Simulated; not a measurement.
**Ga$_{2}$O$_{3}$: single-point calculation (part 1 of 2)**

The run: single-point calculation of Ga$_{2}$O$_{3}$ (40 atoms in the cell). Method and program: DFT PBEsol, scalar-relativistic, plane waves, PAW, no spin polarisation.

The structure derives from a Materials Project entry. It belongs to a series of runs on one base structure; here: the perfect crystal in a cell of 40 atoms.

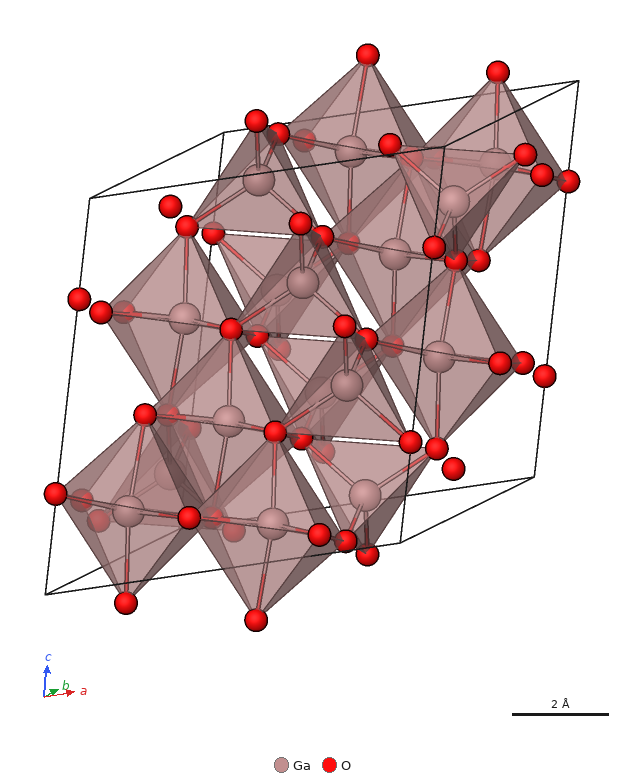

Fig. 1: The structure as given in the input (polyhedral view of the cell of the calculation, seen slightly off an axis; polyhedra are completed across the faces of the cell).

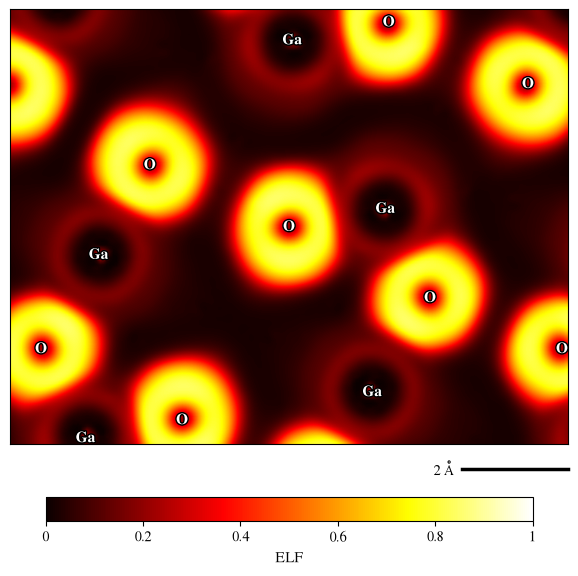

Fig. 2: Electron localisation function on the (111) plane of the calculation cell. The plane passes through Ga and O nuclei. Ga–O (1.84 Å): the ELF is about 0.40 at the midpoint. Ga–O (1.95 Å): the ELF is about 0.35 at the midpoint. Ga–O (2.08 Å): the ELF is about 0.30 at the midpoint. In a PAW calculation such maps are meaningful between the atoms, not at the nuclei.

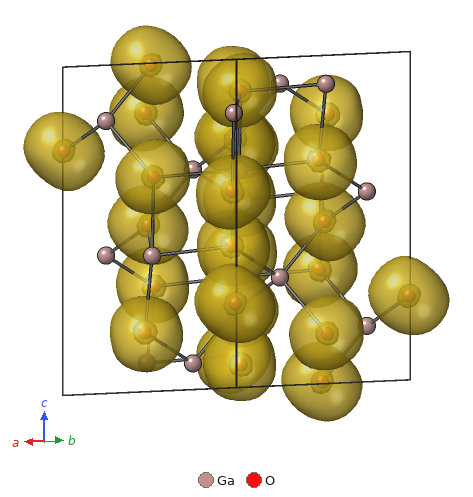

Fig. 3: Isosurface of the ELF at 0.6 (yellow), seen along [110]. Core shells and regions of very low density are left out. Sticks mark near contacts. The outline is the calculation cell. Values along some short contacts: Ga–O (1.84 Å): the ELF is about 0.40 at the midpoint. Ga–O (1.94 Å): the ELF is about 0.30 at the midpoint.

The input and output of the run follow.

Input:
```yaml
crystal:
  lattice:
    - [4.7582681833, -1.5236549002, 5.6478150075]
    - [6.1387112737, 4.5709647005, 0.0036338569]
    - [-1.3804430904, 6.0946196007, 5.6441811507]
  atoms:
    - { symbol: Ga, position: [0.8486624075, 0.8338738849, 0.8367601882] }
    - { symbol: Ga, position: [0.0986624075, 0.5838738849, 0.5867601882] }
    - { symbol: Ga, position: [0.5986624075, 0.0838738849, 0.0867601882] }
    - { symbol: Ga, position: [0.3486624075, 0.3338738849, 0.3367601882] }
    - { symbol: Ga, position: [0.9013375925, 0.4161261151, 0.4132398118] }
    - { symbol: Ga, position: [0.1513375925, 0.1661261151, 0.1632398118] }
    - { symbol: Ga, position: [0.6513375925, 0.6661261151, 0.6632398118] }
    - { symbol: Ga, position: [0.4013375925, 0.9161261151, 0.9132398118] }
    - { symbol: Ga, position: [0.034411452, 0.7845488453, 0.170191229] }
    - { symbol: Ga, position: [0.284411452, 0.5345488453, 0.920191229] }
    - { symbol: Ga, position: [0.784411452, 0.0345488453, 0.420191229] }
    - { symbol: Ga, position: [0.534411452, 0.2845488453, 0.670191229] }
    - { symbol: Ga, position: [0.715588548, 0.4654511547, 0.079808771] }
    - { symbol: Ga, position: [0.965588548, 0.2154511547, 0.829808771] }
    - { symbol: Ga, position: [0.465588548, 0.7154511547, 0.329808771] }
    - { symbol: Ga, position: [0.215588548, 0.9654511547, 0.579808771] }
    - { symbol: O, position: [0.9998595162, 0.0076735427, 0.744209722] }
    - { symbol: O, position: [0.2498595162, 0.7576735427, 0.494209722] }
    - { symbol: O, position: [0.7498595162, 0.2576735427, 0.994209722] }
    - { symbol: O, position: [0.4998595162, 0.5076735427, 0.244209722] }
    - { symbol: O, position: [0.7501404838, 0.2423264573, 0.505790278] }
    - { symbol: O, position: [0.0001404838, 0.9923264573, 0.255790278] }
    - { symbol: O, position: [0.5001404838, 0.4923264573, 0.755790278] }
    - { symbol: O, position: [0.2501404838, 0.7423264573, 0.005790278] }
    - { symbol: O, position: [0.0887022301, 0.5648587397, 0.3485315027] }
    - { symbol: O, position: [0.3387022301, 0.3148587397, 0.0985315027] }
    - { symbol: O, position: [0.8387022301, 0.8148587397, 0.5985315027] }
    - { symbol: O, position: [0.5887022301, 0.0648587397, 0.8485315027] }
    - { symbol: O, position: [0.6612977699, 0.6851412603, 0.9014684973] }
    - { symbol: O, position: [0.9112977699, 0.4351412603, 0.6514684973] }
    - { symbol: O, position: [0.4112977699, 0.9351412603, 0.1514684973] }
    - { symbol: O, position: [0.1612977699, 0.1851412603, 0.4014684973] }
    - { symbol: O, position: [0.4287532043, 0.9018002011, 0.6808381502] }
    - { symbol: O, position: [0.6787532043, 0.6518002011, 0.4308381502] }
    - { symbol: O, position: [0.1787532043, 0.1518002011, 0.9308381502] }
    - { symbol: O, position: [0.9287532043, 0.4018002011, 0.1808381502] }
    - { symbol: O, position: [0.3212467957, 0.3481997989, 0.5691618498] }
    - { symbol: O, position: [0.5712467957, 0.0981997989, 0.3191618498] }
    - { symbol: O, position: [0.0712467957, 0.5981997989, 0.8191618498] }
    - { symbol: O, position: [0.8212467957, 0.8481997989, 0.0691618498] }
basis:
  ecutwfc: 420
  xc_grid: 2
kpoints:
  mp_grid: { grid: [2, 2, 2], shift: [0.5, 0.5, 0.5] }
hamiltonian:
  xc: pbesol
scf:
  occupations: { method: gaussian, width: 0.01 }
output:
  forces: true
  stress: true
  eigenvalues: true
  write_density: true
  write_potential: true
  elf: true
  volumetric_format: npy
```

Launched with:
```bash
dft run input.yaml --threads 4 --pin off --max-ram 8192MiB --backend cpu --events-out ev --progress --plain --runs-dir out
```

What the program printed:
```
Engine: dft, x86_64-unknown-linux-gnu
Pseudopotentials: kind: paw
Pseudopotential: Ga, paw, valence charge 13, recommended cutoff 420 eV (normal), Ga.paw
Pseudopotential: O, paw, valence charge 6, recommended cutoff 420 eV (normal), O.paw
Functional definition: PBEsol
  exchange = pbesol_x
  correlation = pbesol_c
Crystal: 40 atoms, lattice volume = 422.394 Å³
Basis set: ecut = 420 eV, 8239 PW (Γ), exchange–correlation on 108×108×120 points (8 copies of the dense FFT grid, shifted against one another)
Bands: 216, of which v1, the nominal top of the filled ones, is band 176 counted from 1 (175 counted from 0)
Symmetry: 8 space group operations
Space group: C2/m (ITA 12), of the structure as read, at distance tolerance 7.5e-5 Å
k-points: 4 of 8
Non-local potential: Ga, projectors of the file, l = 0: 2, l = 1: 2, l = 2: 3, l = 3: 1
Non-local potential: O, projectors of the file, l = 0: 2, l = 1: 2, l = 2: 1
PAW form: soft (Blöchl's): semilocal exchange-correlation on the pseudo side does not see the compensation charge
PAW frozen core: Ga, regenerated for the run's functional, and the local potential with it (the file was generated under x = pbe(κ = 0.804, μ = 0.2195149727645171), c = pbe(β = 0.06672455060314922))
PAW frozen core: O, regenerated for the run's functional, and the local potential with it (the file was generated under x = pbe(κ = 0.804, μ = 0.2195149727645171), c = pbe(β = 0.06672455060314922))
PAW one-centre angular grid: Ga, 590 points (default); XC on 64 Gauss nodes
PAW one-centre angular grid: O, 110 points (default); XC on 64 Gauss nodes
Initial density: superposition of atomic densities (neutral atoms: chi_scale 0, normalization atom), corrected by the library's trained network
Initial wavefunctions: pseudopotential atomic-orbital guess
Functional: x = pbesol(κ = 0.804, μ = 0.12345679012345678), c = pbesol(β = 0.046)
SCF iter   1: F=—  HF=-73367.577039 eV  |F-HF|=—  |Δ(HF+E_count)|=         —  Δρ=1.64e-2  dr2=8.78e-1  ethr=1.77e-3  ⟨swp⟩=6.0  Hψ=3224  notcnv=0  defer=1
preconditioner: auto → Resta (q_TF=auto, 2.647 Å⁻¹)  ε∞=4.7  [insulator: Δε(μ)=3.064 eV  Ē_g=17.555 eV  σ=0.010 eV  W_gap=1.00  n_scr=130 (ndim 8)  ℏωp=33.9 eV  f_vac=0.015  D(μ)=0.00/eV (n_scr^D=0)  ε∞_Penn≈4.7]
SCF iter   2: F=—  HF=-73367.321421 eV  |F-HF|=—  |Δ(HF+E_count)|=   2.56e-1  Δρ=2.13e-3  dr2=1.07e-2  ethr=2.49e-4  ⟨swp⟩=2.0  Hψ=1264  notcnv=0  defer=133
SCF iter   3: F=—  HF=-73367.321861 eV  |F-HF|=—  |Δ(HF+E_count)|=   4.40e-4  Δρ=1.12e-3  dr2=3.48e-3  ethr=3.05e-6  ⟨swp⟩=2.0  Hψ=1335  notcnv=0  defer=133
SCF iter   4: F=—  HF=-73367.322631 eV  |F-HF|=—  |Δ(HF+E_count)|=   7.69e-4  Δρ=4.43e-4  dr2=6.56e-4  ethr=9.90e-7  ⟨swp⟩=2.0  Hψ=1340  notcnv=0  defer=133
SCF iter   5: F=—  HF=-73367.322401 eV  |F-HF|=—  |Δ(HF+E_count)|=   2.30e-4  Δρ=1.12e-4  dr2=4.79e-5  ethr=1.86e-7  ⟨swp⟩=2.0  Hψ=1339  notcnv=0  defer=133
SCF iter   6: F=—  HF=-73367.322877 eV  |F-HF|=—  |Δ(HF+E_count)|=   4.77e-4  Δρ=2.77e-5  dr2=2.39e-6  ethr=1.36e-8  ⟨swp⟩=2.0  Hψ=1435  notcnv=0  defer=133
SCF iter   7: F=—  HF=-73367.322877 eV  |F-HF|=—  |Δ(HF+E_count)|=   6.95e-8  Δρ=1.39e-5  dr2=6.63e-7  ethr=6.79e-10  ⟨swp⟩=2.0  Hψ=1419  notcnv=0  defer=133
SCF iter   8: F=-73367.322877 eV  HF=-73367.322877 eV  |F-HF|=4.51e-9  |Δ(HF+E_count)|=   8.22e-8  Δρ=3.50e-6  dr2=4.21e-8  ethr=2.84e-11  ⟨swp⟩=11.5  Hψ=6728  notcnv=0
SCF 1 converged in 8 iterations: F = -73367.322877 eV  dr2 = 4.21e-8
  greatest PAW one-centre occupation: 0.998 electrons in one spin orbital (limit 2), on the Ga atom at site 7 (counted from 0), in its partial waves of l = 2
SCF converged after 8 iterations
Free energy (F): -73367.322877 eV
Harris-Foulkes:  -73367.322877 eV  (|F-HF|=4.51e-9)
Internal energy: -73367.322877 eV  (E = F + TS)
E sigma→0 (E₀):  -73367.322877 eV
Fermi energy:    9.479989 eV
--- Per-component energies (eV) ---
  E_band       = -458.639269
  E_kinetic    = 6061.633353
  E_local      = -36477.074490  (includes V_loc(G=0)·N_el)
  E_nonlocal   = 8106.088347
  E_hartree    = 16339.981030
  E_xc         = -2818.169676
  E_vxc        = -3145.520446  (∫ρ·V_xc dr)
  E_paw        = -34995.882810  (= ΣΔE_a)
  E_vpaw       = -7683.790470  (= ΣTr[D̂ρ^β])
  E_aug_tail   = 0.056945  (compensation charges beyond the density's cutoff)
  E_ewald      = -29598.610130
  E_core_change = 14.654555  (= ΣΔE_core)
  E_smearing   = -0.000000  (= −TS)
  E_closure    = -0.000000  (closes the sum)
  Σ components = -73367.322877   (vs F -73367.322877, Δ=0.00e0)
--- Forces (eV/Å), atoms counted from 1 ---
  atom   1  Ga    -0.00203688     0.00004105     0.00432513
  atom   2  Ga    -0.00203688     0.00004105     0.00432513
  atom   3  Ga    -0.00203688     0.00004105     0.00432513
  atom   4  Ga    -0.00203688     0.00004105     0.00432513
  atom   5  Ga     0.00203688    -0.00004105    -0.00432513
  atom   6  Ga     0.00203688    -0.00004105    -0.00432513
  atom   7  Ga     0.00203688    -0.00004105    -0.00432513
  atom   8  Ga     0.00203688    -0.00004105    -0.00432513
  atom   9  Ga     0.00140812    -0.00029428     0.00304524
  atom  10  Ga     0.00140812    -0.00029428     0.00304524
  atom  11  Ga     0.00140812    -0.00029428     0.00304524
  atom  12  Ga     0.00140812    -0.00029428     0.00304524
  atom  13  Ga    -0.00140812     0.00029428    -0.00304524
  atom  14  Ga    -0.00140812     0.00029428    -0.00304524
  atom  15  Ga    -0.00140812     0.00029428    -0.00304524
  atom  16  Ga    -0.00140812     0.00029428    -0.00304524
  atom  17  O     -0.00119276    -0.00043946    -0.00012680
  atom  18  O     -0.00119276    -0.00043946    -0.00012680
  atom  19  O     -0.00119276    -0.00043946    -0.00012680
  atom  20  O     -0.00119276    -0.00043946    -0.00012680
  atom  21  O      0.00119276     0.00043946     0.00012680
  atom  22  O      0.00119276     0.00043946     0.00012680
  atom  23  O      0.00119276     0.00043946     0.00012680
  atom  24  O      0.00119276     0.00043946     0.00012680
  atom  25  O     -0.00133090    -0.00080618    -0.00164951
  atom  26  O     -0.00133090    -0.00080618    -0.00164951
  atom  27  O     -0.00133090    -0.00080618    -0.00164951
  atom  28  O     -0.00133090    -0.00080618    -0.00164951
  atom  29  O      0.00133090     0.00080618     0.00164951
  atom  30  O      0.00133090     0.00080618     0.00164951
  atom  31  O      0.00133090     0.00080618     0.00164951
  atom  32  O      0.00133090     0.00080618     0.00164951
  atom  33  O      0.00008671     0.00002384     0.00386985
  atom  34  O      0.00008671     0.00002384     0.00386985
  atom  35  O      0.00008671     0.00002384     0.00386985
  atom  36  O      0.00008671     0.00002384     0.00386985
  atom  37  O     -0.00008671    -0.00002384    -0.00386985
  atom  38  O     -0.00008671    -0.00002384    -0.00386985
  atom  39  O     -0.00008671    -0.00002384    -0.00386985
  atom  40  O     -0.00008671    -0.00002384    -0.00386985
  max |Σ_I F_I| component: 3.04e-18 eV/Å
--- Stress (GPa, compression-positive) ---
       -0.002430      -0.009699      -0.022832
       -0.009699      -0.002835       0.001492
       -0.022833       0.001492       0.011475
  P = ⅓ Tr σ = 0.0021 GPa (0.021 kbar)
--- Band table (eV) ---
```

Cost: the PBEsol single point behind this (40 atoms in its input) took 48 s of wall time on 4 threads of AMD EPYC (Zen 3), with a peak memory of 1.8 GiB. The host was shared, and the program was a development build.
